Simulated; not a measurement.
Geometry relaxation of YB$_{2}$

YB$_{2}$ (P6/mmm, 3 atoms in the cell), computed with DFT PBEsol, scalar-relativistic, plane waves, PAW, no spin polarisation.

The structure was made by swapping elements on the sites of another compound; it need not be a known phase. It belongs to a series of runs on one base structure; here: Sc -> Y on all its sites, cell and atoms relaxed.

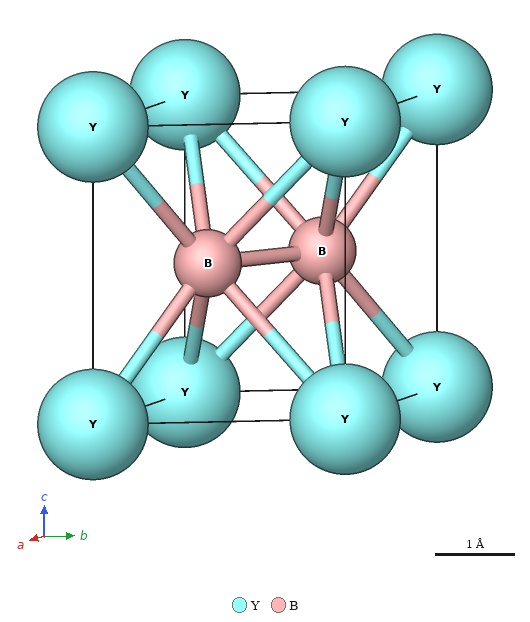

**Figure 1.** The structure as given in the input (ball-and-stick view of the cell of the calculation, seen slightly off an axis). An atom can appear more than once, as a periodic image. Near neighbours in the periodic cell (some may lie outside the picture): Y has 12 B at 2.69 Å; B has 3 B at 1.88 Å and 6 Y at 2.69 Å.

## The input
```yaml
crystal:
  lattice:
    - [3.2631474295, 0.0, 0.0]
    - [-1.6315737147, 2.8259685702, 0.0]
    - [0.0, 0.0, 3.8386886868]
  atoms:
    - { symbol: "Y", position: [0.0, 0.0, 0.0] }
    - { symbol: B, position: [0.3333333333, 0.6666666667, 0.5] }
    - { symbol: B, position: [0.6666666667, 0.3333333333, 0.5] }
basis:
  ecutwfc: 420
kpoints:
  mp_grid: { grid: [12, 12, 12] }
hamiltonian:
  xc: pbesol
scf:
  occupations: { method: gaussian, width: 0.1 }
output:
  forces: true
  stress: true
  eigenvalues: true
relax:
  adjacent_minimum: "off"
  f_tol: 0.01
  max_steps: 60
  cell: { stress_tol: 0.1 }
```

Launched with:
```bash
dft run input.yaml --threads 1 --pin off --max-ram 2560MiB --backend cpu --events-out ev --progress --plain --runs-dir out
```

## Log
```
Engine: dft, aarch64-unknown-linux-gnu
Pseudopotentials: kind: paw
Pseudopotential: Y, paw, valence charge 11, recommended cutoff 420 eV (normal), Y.paw
Pseudopotential: B, paw, valence charge 3, recommended cutoff 420 eV (normal), B.paw
Functional definition: PBEsol
  exchange = pbesol_x
  correlation = pbesol_c
Crystal: 3 atoms, lattice volume = 35.399 Å³
Basis set: ecut = 420 eV, 709 PW (Γ), exchange–correlation on 48×48×54 points (8 copies of the dense FFT grid, shifted against one another)
Bands: 13, of which v1, the nominal top of the filled ones, is band 9 counted from 1 (8 counted from 0)
Symmetry: 24 space group operations
Space group: P6/mmm (ITA 191), of the structure as read, at distance tolerance 3.3e-5 Å
k-points: 133 of 1728
Non-local potential: Y, projectors of the file, l = 0: 3, l = 1: 2, l = 2: 2, l = 3: 1
Non-local potential: B, projectors of the file, l = 0: 2, l = 1: 2, l = 2: 1
PAW form: soft (Blöchl's): semilocal exchange-correlation on the pseudo side does not see the compensation charge
PAW frozen core: Y, regenerated for the run's functional, and the local potential with it (the file was generated under x = pbe(κ = 0.804, μ = 0.2195149727645171), c = pbe(β = 0.06672455060314922))
PAW frozen core: B, regenerated for the run's functional, and the local potential with it (the file was generated under x = pbe(κ = 0.804, μ = 0.2195149727645171), c = pbe(β = 0.06672455060314922))
PAW one-centre angular grid: Y, 590 points (default); XC on 64 Gauss nodes
PAW one-centre angular grid: B, 110 points (default); XC on 64 Gauss nodes
Initial density: superposition of atomic densities (neutral atoms: chi_scale 0, normalization atom), corrected by the library's trained network
Initial wavefunctions: pseudopotential atomic-orbital guess
Functional: x = pbesol(κ = 0.804, μ = 0.12345679012345678), c = pbesol(β = 0.046)
SCF iter   1: F=—  HF=-4102.297327 eV  |F-HF|=—  |Δ(HF+E_count)|=         —  Δρ=3.33e-3  dr2=4.59e-3  ethr=1.77e-3  ⟨swp⟩=5.0  Hψ=8954  notcnv=0
preconditioner: auto → none  [metal: Δε(μ)=0.012 eV  Ē_g=15.565 eV  σ=0.100 eV  W_gap=0.07  n_scr=8 (ndim 8)  ℏωp=24.2 eV  f_vac=0.000  D(μ)=1.08/eV (n_scr^D=8)  sad-step TF]
SCF iter   2: F=—  HF=-4102.296827 eV  |F-HF|=—  |Δ(HF+E_count)|=   5.00e-4  Δρ=2.08e-3  dr2=2.23e-3  ethr=2.70e-5  ⟨swp⟩=1.7  Hψ=3196  notcnv=0
SCF iter   3: F=—  HF=-4102.296300 eV  |F-HF|=—  |Δ(HF+E_count)|=   5.27e-4  Δρ=5.59e-4  dr2=1.00e-4  ethr=1.31e-5  ⟨swp⟩=2.0  Hψ=2247  notcnv=0
SCF iter   4: F=—  HF=-4102.296266 eV  |F-HF|=—  |Δ(HF+E_count)|=   3.45e-5  Δρ=1.50e-4  dr2=4.50e-6  ethr=5.91e-7  ⟨swp⟩=2.2  Hψ=2729  notcnv=0
SCF iter   5: F=—  HF=-4102.296260 eV  |F-HF|=—  |Δ(HF+E_count)|=   5.60e-6  Δρ=3.68e-5  dr2=4.43e-7  ethr=2.64e-8  ⟨swp⟩=2.0  Hψ=2766  notcnv=0
SCF iter   6: F=-4102.296260 eV  HF=-4102.296260 eV  |F-HF|=3.46e-8  |Δ(HF+E_count)|=   1.89e-7  Δρ=1.07e-5  dr2=4.18e-8  ethr=5.88e-10  ⟨swp⟩=4.9  Hψ=6272  notcnv=0
SCF 1 converged in 6 iterations: F = -4102.296260 eV  dr2 = 4.18e-8
  greatest PAW one-centre occupation: 0.993 electrons in one spin orbital (limit 2), on the Y atom at site 0 (counted from 0), in its partial waves of l = 0
relax step   1: F+E_penalty+E_count = -4102.29625987 eV  Δ(F+E_penalty+E_count) = +0.000e0 eV  max|allowed force component| = 1.850e-16 eV/Å  Δτ_max = 0.0000 Å  P = +0.405 GPa  Ω = 35.399 Å³  (6 SCF iters, dr2 threshold 1.00e-7 eV, accepted)
Crystal: 3 atoms, lattice volume = 35.373 Å³
Initial density: handed on by an earlier stage of this run
Initial wavefunctions: those handed on with the density
iter 1 solved again at ethr=3.58e-7 eV; its pass at ethr=3.10e-3 eV (dr2=6.08e-5 eV) is discarded
SCF iter   1: F=—  HF=-4102.296887 eV  |F-HF|=—  |Δ(HF+E_count)|=         —  Δρ=5.91e-4  dr2=9.70e-5  ethr=3.58e-7  ⟨swp⟩=3.0  Hψ=12862  notcnv=0
preconditioner: auto → none  [metal: Δε(μ)=0.009 eV  Ē_g=15.578 eV  σ=0.100 eV  W_gap=0.05  n_scr=8 (ndim 8)  ℏωp=24.2 eV  f_vac=0.000  D(μ)=1.04/eV (n_scr^D=8)]
SCF iter   2: F=—  HF=-4102.296862 eV  |F-HF|=—  |Δ(HF+E_count)|=   2.56e-5  Δρ=2.46e-4  dr2=1.86e-5  ethr=3.58e-7  ⟨swp⟩=2.2  Hψ=2462  notcnv=0
SCF iter   3: F=—  HF=-4102.296858 eV  |F-HF|=—  |Δ(HF+E_count)|=   3.09e-6  Δρ=1.21e-4  dr2=3.60e-6  ethr=1.09e-7  ⟨swp⟩=2.6  Hψ=2568  notcnv=0
SCF iter   4: F=-4102.296858 eV  HF=-4102.296858 eV  |F-HF|=1.15e-8  |Δ(HF+E_count)|=   5.25e-7  Δρ=2.31e-5  dr2=5.87e-8  ethr=1.76e-9  ⟨swp⟩=3.1  Hψ=6546  notcnv=0
SCF 2 converged in 4 iterations: F = -4102.296858 eV  dr2 = 5.87e-8
relax step   2: F+E_penalty+E_count = -4102.29685791 eV  Δ(F+E_penalty+E_count) = -5.980e-4 eV  max|allowed force component| = 9.869e-17 eV/Å  Δτ_max = 0.0000 Å  P = +0.542 GPa  Ω = 35.373 Å³  energy of the carried Pulay correction = +3.974e-5 eV  (4 SCF iters, dr2 threshold 3.00e-7 eV, accepted)
Crystal: 3 atoms, lattice volume = 35.457 Å³
iter 1 solved again at ethr=9.14e-8 eV; its pass at ethr=3.10e-3 eV (dr2=1.55e-5 eV) is discarded
SCF iter   1: F=—  HF=-4102.297155 eV  |F-HF|=—  |Δ(HF+E_count)|=         —  Δρ=1.91e-4  dr2=1.62e-5  ethr=9.14e-8  ⟨swp⟩=2.9  Hψ=11935  notcnv=0
preconditioner: auto → none  [metal: Δε(μ)=0.030 eV  Ē_g=15.566 eV  σ=0.100 eV  W_gap=0.17  n_scr=8 (ndim 8)  ℏωp=24.2 eV  f_vac=0.000  D(μ)=1.04/eV (n_scr^D=8)]
SCF iter   2: F=—  HF=-4102.297148 eV  |F-HF|=—  |Δ(HF+E_count)|=   7.04e-6  Δρ=8.27e-5  dr2=3.23e-6  ethr=9.14e-8  ⟨swp⟩=2.0  Hψ=2301  notcnv=0
SCF iter   3: F=—  HF=-4102.297148 eV  |F-HF|=—  |Δ(HF+E_count)|=   7.87e-7  Δρ=4.20e-5  dr2=3.84e-7  ethr=1.90e-8  ⟨swp⟩=2.2  Hψ=2360  notcnv=0
SCF iter   4: F=-4102.297148 eV  HF=-4102.297148 eV  |F-HF|=2.23e-9  |Δ(HF+E_count)|=   3.06e-8  Δρ=1.23e-5  dr2=2.75e-8  ethr=1.76e-9  ⟨swp⟩=4.0  Hψ=5303  notcnv=0
SCF 3 converged in 4 iterations: F = -4102.297148 eV  dr2 = 2.75e-8
relax step   3: F+E_penalty+E_count = -4102.29714760 eV  Δ(F+E_penalty+E_count) = -2.897e-4 eV  max|allowed force component| = 4.071e-16 eV/Å  Δτ_max = 0.0000 Å  P = +0.123 GPa  Ω = 35.457 Å³  energy of the carried Pulay correction = -2.948e-5 eV  (4 SCF iters, dr2 threshold 3.00e-7 eV, accepted)
Crystal: 3 atoms, lattice volume = 35.483 Å³
iter 1 solved again at ethr=2.93e-8 eV; its pass at ethr=3.10e-3 eV (dr2=4.98e-6 eV) is discarded
SCF iter   1: F=—  HF=-4102.297144 eV  |F-HF|=—  |Δ(HF+E_count)|=         —  Δρ=8.27e-5  dr2=4.74e-6  ethr=2.93e-8  ⟨swp⟩=1.2  Hψ=10250  notcnv=0
preconditioner: auto → none  [metal: Δε(μ)=0.030 eV  Ē_g=15.563 eV  σ=0.100 eV  W_gap=0.17  n_scr=8 (ndim 8)  ℏωp=24.1 eV  f_vac=0.000  D(μ)=1.04/eV (n_scr^D=8)]
SCF iter   2: F=—  HF=-4102.297139 eV  |F-HF|=—  |Δ(HF+E_count)|=   4.75e-6  Δρ=3.23e-5  dr2=1.04e-6  ethr=2.79e-8  ⟨swp⟩=2.0  Hψ=2305  notcnv=0
SCF iter   3: F=-4102.297139 eV  HF=-4102.297139 eV  |F-HF|=1.15e-8  |Δ(HF+E_count)|=   3.01e-7  Δρ=1.11e-5  dr2=3.70e-8  ethr=2.55e-10  ⟨swp⟩=3.1  Hψ=6661  notcnv=0
SCF 4 converged in 3 iterations: F = -4102.297139 eV  dr2 = 3.70e-8
relax step   4: F+E_penalty+E_count = -4102.29713878 eV  Δ(F+E_penalty+E_count) = +8.818e-6 eV  max|allowed force component| = 1.727e-16 eV/Å  Δτ_max = 0.0000 Å  P = -0.001 GPa  Ω = 35.483 Å³  energy of the carried Pulay correction = -4.811e-5 eV  (3 SCF iters, dr2 threshold 4.34e-8 eV, accepted)
Initial wavefunctions: pseudopotential atomic-orbital guess (no wavefunctions were taken with the density)
iter 1 solved again at ethr=1.29e-7 eV; its pass at ethr=3.10e-3 eV (dr2=2.19e-5 eV) is discarded
SCF iter   1: F=—  HF=-4102.297198 eV  |F-HF|=—  |Δ(HF+E_count)|=         —  Δρ=1.49e-5  dr2=3.91e-8  ethr=1.29e-7  ⟨swp⟩=3.1  Hψ=13604  notcnv=0
preconditioner: auto → none  [metal: Δε(μ)=0.012 eV  Ē_g=15.568 eV  σ=0.100 eV  W_gap=0.07  n_scr=8 (ndim 8)  ℏωp=24.1 eV  f_vac=0.000  D(μ)=1.04/eV (n_scr^D=8)]
SCF iter   2: F=—  HF=-4102.297195 eV  |F-HF|=—  |Δ(HF+E_count)|=   3.47e-6  Δρ=6.70e-6  dr2=6.84e-9  ethr=2.30e-10  ⟨swp⟩=2.2  Hψ=2537  notcnv=0
SCF iter   3: F=—  HF=-4102.297195 eV  |F-HF|=—  |Δ(HF+E_count)|=   3.57e-9  Δρ=2.93e-6  dr2=5.30e-9  ethr=4.03e-11  ⟨swp⟩=2.0  Hψ=2714  notcnv=0
SCF iter   4: F=-4102.297195 eV  HF=-4102.297195 eV  |F-HF|=1.18e-11  |Δ(HF+E_count)|=   1.26e-9  Δρ=6.83e-7  dr2=4.81e-11  ethr=1.00e-12  ⟨swp⟩=3.4  Hψ=6811  notcnv=0
SCF 5 converged in 4 iterations: F = -4102.297195 eV  dr2 = 4.81e-11
relax step   5: F+E_penalty+E_count = -4102.29719473 eV  Δ(F+E_penalty+E_count) = -5.594e-5 eV  max|allowed force component| = 7.401e-17 eV/Å  Δτ_max = 0.0000 Å  P = -0.001 GPa  Ω = 35.483 Å³  stress off target by 6.30e-3 GPa  SCF on the basis re-selected at this cell (its energy is not comparable with the rows above)  (4 SCF iters)
```

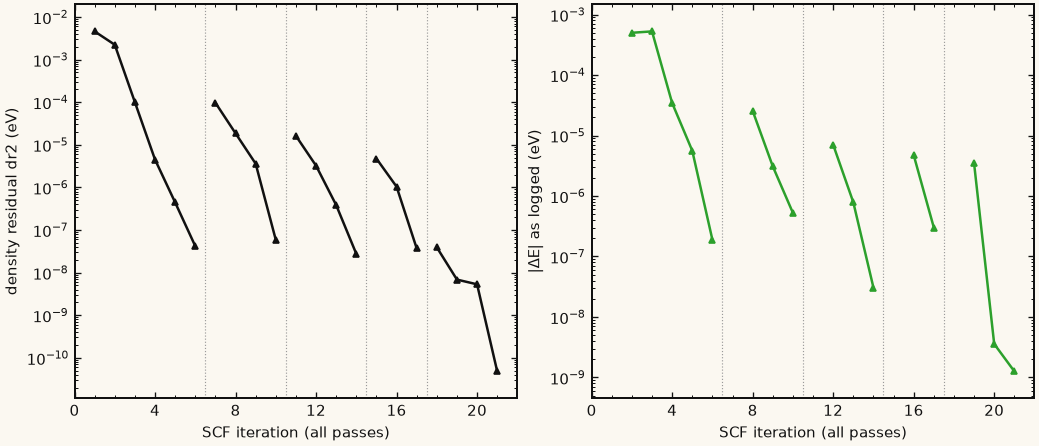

**Figure 2.** Convergence of the self-consistent field: density residual dr2 and size of the energy change against the SCF iteration. The dotted lines part the SCF passes of the relaxation: geometry steps, rejected trials and re-solves on a re-selected basis. The 5 passes take 3 to 6 iterations each, 21 in all.

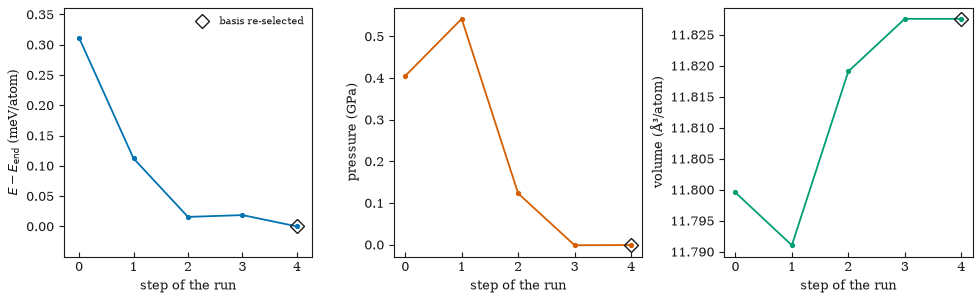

**Figure 3.** Progress of the relaxation, step by step (the first geometry is step 0 here and step 1 in the log). No atom moves by more than 0.005 Å relative to the cell. The volume changes by +0.2 %, with a = b 3.263 → 3.273 Å (+0.3 %), c 3.839 → 3.825 Å (−0.4 %). Among the contacts that change: B2–B3 1.884 → 1.890 Å. The space group stays P6/mmm (No. 191). After 3 geometry steps the energy has fallen by 0.3 meV per atom. All forces vanish by symmetry, so only the cell relaxes. Pressure: 0.41 GPa at the start and 0.00 GPa at the end. A last SCF at the same geometry on a re-selected plane-wave basis shifts the energy by next to nothing (0.0 meV per atom). (Atoms are counted from 1 in the order of the input.)

```
basis re-selected at this cell: Δ(F+E_penalty+E_count) = -5.594e-5 eV, ΔP = +0.000 GPa vs the last step (what re-selecting the basis moved, of the pressure what is left beyond the Pulay correction that the steps carried, after the strain that the cell walked since its last selection, with what the two solves' SCF thresholds leave and, on support functions, any second-order correction that the steps lacked; it is no measure of the basis error at this ecutwfc). This SCF's stress stands 6.30e-3 GPa from its target on what of the cell is left free (relax.cell.stress_tol is 1.00e-1 GPa) and its largest allowed force component is 7.40e-17 eV/Å (relax.f_tol is 1.00e-2 eV/Å): within both
SCF converged after 4 iterations
Free energy (F): -4102.297195 eV
Harris-Foulkes:  -4102.297195 eV  (|F-HF|=1.18e-11)
Internal energy: -4102.291979 eV  (E = F + TS)
E sigma→0 (E₀):  -4102.294587 eV
Entropy (-TS):   -0.005216 eV (-1.739 meV/atom)
Fermi energy:    12.156346 eV
--- Per-component energies (eV) ---
  E_band       = -35.309079
  E_kinetic    = 404.681867
  E_local      = -481.370324  (includes V_loc(G=0)·N_el)
  E_nonlocal   = 73.817233
  E_hartree    = 152.491234
  E_xc         = -237.855456
  E_vxc        = -277.335367  (∫ρ·V_xc dr)
  E_paw        = -2924.390688  (= ΣΔE_a)
  E_vpaw       = -60.084863  (= ΣTr[D̂ρ^β])
  E_aug_tail   = -0.000003  (compensation charges beyond the density's cutoff)
  E_ewald      = -1089.844036
  E_core_change = 0.178195  (= ΣΔE_core)
  E_smearing   = -0.005216  (= −TS)
  E_closure    = -0.000000  (closes the sum)
  Σ components = -4102.297195   (vs F -4102.297195, Δ=0.00e0)
--- Forces (eV/Å), atoms counted from 1 ---
  atom   1  Y     -0.00000000    -0.00000000     0.00000000
  atom   2  B     -0.00000000     0.00000000    -0.00000000
  atom   3  B      0.00000000     0.00000000     0.00000000
  max |Σ_I F_I| component: 4.47e-30 eV/Å
--- Stress (GPa, compression-positive) ---
        0.001884      -0.000000      -0.000000
       -0.000000       0.001884      -0.000000
        0.000000      -0.000000      -0.006304
  P = ⅓ Tr σ = -0.0008 GPa (-0.008 kbar)
--- Band table (eV; the first three rows and the last of 133) ---
  k-point 0: bands = ["-28.7013", "-8.8941", "-8.3177", "-8.3177", "1.4670", "11.0214", "11.4996", "11.4996", "11.5073", "17.6618", "17.6952", "17.6952", "18.0893"]
  k-point 1: bands = ["-28.7003", "-8.9207", "-8.3163", "-8.3163", "1.5617", "10.3675", "11.5491", "11.5491", "12.1446", "17.2622", "17.2622", "17.5213", "17.5213"]
  k-point 2: bands = ["-28.6975", "-8.9919", "-8.3125", "-8.3125", "1.8311", "9.5164", "11.6940", "11.6940", "12.9608", "16.4409", "16.4409", "17.0633", "17.0633"]
  k-point 132: bands = ["-28.5221", "-9.0824", "-9.0824", "-8.8830", "5.2736", "5.2736", "8.9216", "11.4064", "11.4064", "18.2818", "19.7834", "19.7834", "20.1128"]
--- Relaxed structure (4 steps of the walk, 4 accepted, 1 SCFs on fresh bases) ---
  F+E_penalty+E_count = -4102.29719473 eV   max|allowed force component| = 7.401e-17 eV/Å   (the final SCF, on the basis selected at the relaxed cell)
  cell:  # Å, volume = 35.4827 Å³
    - [3.2729457049330475, -2.8954215023669425e-11, 0.0]
    - [-1.6364728524414487, 2.834454125693664, 0.0]
    - [0.0, 0.0, 3.8247936384760273]
  atoms:
    - { symbol: Y, position: [6.760747499683402e-35, 3.0289397879626005e-35, 0.0] }
    - { symbol: B, position: [0.33333333333333337, 0.6666666666666666, 0.5000000000000001] }
    - { symbol: B, position: [0.6666666666666667, 0.3333333333333333, 0.5000000000000001] }
```

## Trajectory as extended XYZ (Å, eV, eV/Å), 5 frames, from step=1 to step=5
```
3
Lattice="3.2631 0.0000 0.0000 -1.6316 2.8260 0.0000 0.0000 0.0000 3.8387" Properties=species:S:1:pos:R:3:forces:R:3 step=1 energy=-4102.29626 pressure_GPa=0.41
Y     0.0000    0.0000    0.0000    0.0000   0.0000   0.0000
B     0.0000    1.8840    1.9193    0.0000   0.0000   0.0000
B     1.6316    0.9420    1.9193    0.0000   0.0000   0.0000
3
Lattice="3.2730 0.0000 0.0000 -1.6365 2.8345 0.0000 0.0000 0.0000 3.8129" Properties=species:S:1:pos:R:3:forces:R:3 step=2 energy=-4102.29686 pressure_GPa=0.54
Y     0.0000    0.0000    0.0000    0.0000   0.0000   0.0000
B     0.0000    1.8897    1.9065    0.0000   0.0000   0.0000
B     1.6365    0.9448    1.9065    0.0000   0.0000   0.0000
3
Lattice="3.2721 0.0000 0.0000 -1.6360 2.8337 0.0000 0.0000 0.0000 3.8241" Properties=species:S:1:pos:R:3:forces:R:3 step=3 energy=-4102.29715 pressure_GPa=0.12
Y     0.0000    0.0000    0.0000    0.0000   0.0000   0.0000
B     0.0000    1.8891    1.9121    0.0000   0.0000   0.0000
B     1.6360    0.9446    1.9121    0.0000   0.0000   0.0000
3
Lattice="3.2729 0.0000 0.0000 -1.6365 2.8345 0.0000 0.0000 0.0000 3.8248" Properties=species:S:1:pos:R:3:forces:R:3 step=4 energy=-4102.29714 pressure_GPa=-0.00
Y     0.0000    0.0000    0.0000    0.0000   0.0000   0.0000
B     0.0000    1.8896    1.9124    0.0000   0.0000   0.0000
B     1.6365    0.9448    1.9124    0.0000   0.0000   0.0000
3
Lattice="3.2729 0.0000 0.0000 -1.6365 2.8345 0.0000 0.0000 0.0000 3.8248" Properties=species:S:1:pos:R:3:forces:R:3 step=5 energy=-4102.29720 pressure_GPa=-0.00
Y     0.0000    0.0000    0.0000    0.0000   0.0000   0.0000
B     0.0000    1.8896    1.9124    0.0000   0.0000   0.0000
B     1.6365    0.9448    1.9124    0.0000   0.0000   0.0000
```

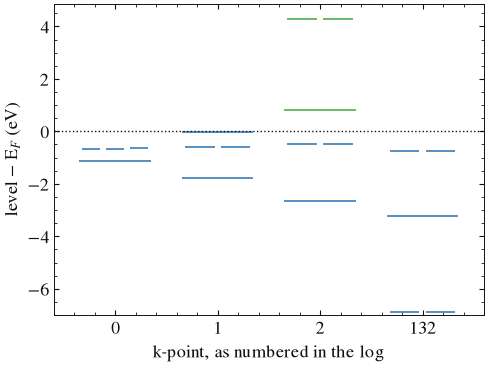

**Figure 4.** Kohn–Sham levels near the Fermi level (dotted) at the few k-points that the log prints; levels within 0.02 eV of each other stand side by side. The system is metallic on the full mesh.

## Results in brief

```tsv
quantity	value
outcome	converged
space group (tolerance 0.01 Å)	P6/mmm (191)
electrons treated	17
free energy	−4102.2972 eV
Fermi energy	12.156 eV
gap on the k-point mesh	none (metallic)
pressure	0.00 GPa
final volume	35.48 Å³
largest force (length of the vector) at the end	under 0.001 eV/Å
final cell	a = 3.273 Å, b = 3.273 Å, c = 3.825 Å, α = 90.00°, β = 90.00°, γ = 120.00°
hardware	1 thread of Arm Neoverse V1, 24 GiB of memory available, shared host
wall time	17 s
peak memory	0.34 GiB
```
